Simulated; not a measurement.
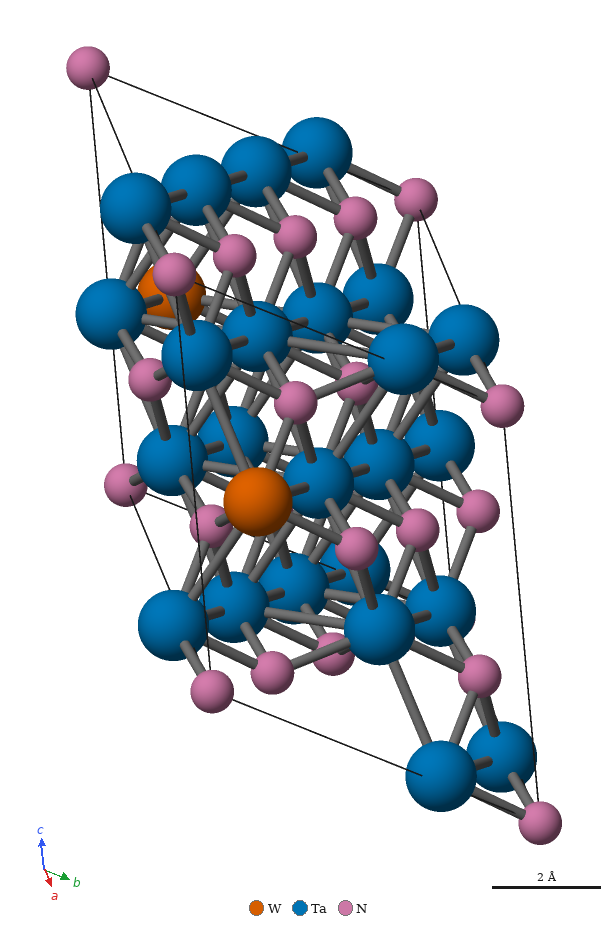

Ball-and-stick drawing of the structure, looking from a general direction. The edges of the simulation cell are marked.

Characterise what is shown.

It has the composition Ta15WN16. The structure has Fmm2 (No. 42) symmetry and a face-centred orthorhombic lattice. With Z = 1, the cell contains 15 Ta, 1 W, 16 N. The coordination shell of W holds eight Ta and six N (about 2.9 Å to Ta, 2.2 Å to N). Numbers of contacts at bonding distance: Ta 14 and N 6. The bonds build a three-dimensional framework.

It goes back to a structure as deposited in the Crystallography Open Database, repeated into a supercell with a point defect put in. The atoms were relaxed in a fixed cell with DFT PBE, scalar-relativistic, plane waves, PAW.

Run time: the PBE relaxation behind this (32 atoms in its input) took 6.1 min of wall time on 4 threads of Arm Neoverse V1, with a peak memory of 2.3 GiB. The host was shared, so the time is rough. The program was a development build.
